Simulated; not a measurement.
Consider Ti.

```xyz
12
Lattice="0.0000 -7.9312 -5.6635 4.5791 0.0000 0.0000 0.0000 0.0000 5.6635" Properties=species:S:1:pos:R:3 pbc="T T T"
Ti    2.2895   -3.9656    1.4159
Ti    0.0000    0.0000    4.2476
Ti    2.2895   -3.9656   -1.4159
Ti    0.0000    0.0000    1.4159
Ti    4.4939   -5.2875   -0.0472
Ti    2.2043   -1.3219    2.7845
Ti    2.3748   -1.3219   -0.0472
Ti    0.0852   -5.2875   -2.8790
Ti    4.4939   -2.6437    2.8790
Ti    2.2043   -6.6093    0.0472
Ti    2.3748   -6.6093   -2.7845
Ti    0.0852   -2.6437    0.0472
```

Space group C2/c; a point of a scan over the structure, not its minimum; a cell that goes back to a database of computed crystals (as listed there, or changed since), not necessarily the ambient phase; computed without spin polarisation; PAW files of the earlier set (soft_1).

These are results of DFT PBE, scalar-relativistic, plane waves, PAW, not measurements.

Predict the valence pseudo-density and electron localisation function between the atoms.

Ti–Ti (2.65 Å): ρ at the midpoint is about 0.21 e/Å³; the ELF is about 0.10 at the midpoint (no shared electron pair shows on this line).
Ti–Ti (2.83 Å): ρ at the midpoint is about 0.19 e/Å³; the ELF is about 0.15 at the midpoint; no shared electron pair shows on this line.
Ti–Ti (2.98 Å): ρ is about 0.19 e/Å³ halfway; the ELF is about 0.30 at the midpoint; no shared electron pair shows on this line.
Ti–Ti (3.02 Å): ρ at the midpoint is about 0.19 e/Å³; the ELF is about 0.30 at the midpoint.
The ELF has a maximum of about 0.75 in the space between the atoms, 1.9 Å from four Ti atoms, on no atom or two-centre bond.

Does the calculation make it a metal, or give it a gap?

It is metallic or semimetallic at this level of theory: no gap opens.

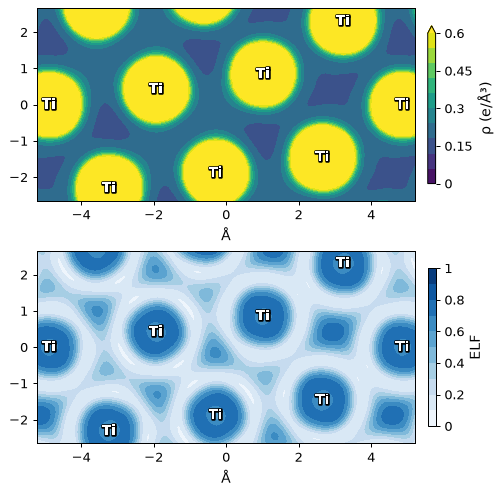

Computed valence pseudo-density and electron localisation function on the (010) plane of the conventional cell, in this order. 

Cost: the PBE single point behind this (6 atoms in its input) took 28 s of wall time on 4 threads of Intel Xeon Platinum 8488C (Sapphire Rapids), with a peak memory of 1.4 GiB. Command: `dft run input.yaml --threads 4 --pin off --max-ram 8192MiB --backend cpu --events-out ev --progress --plain --runs-dir out`. The host was shared, so the time is rough. The program was a development build.
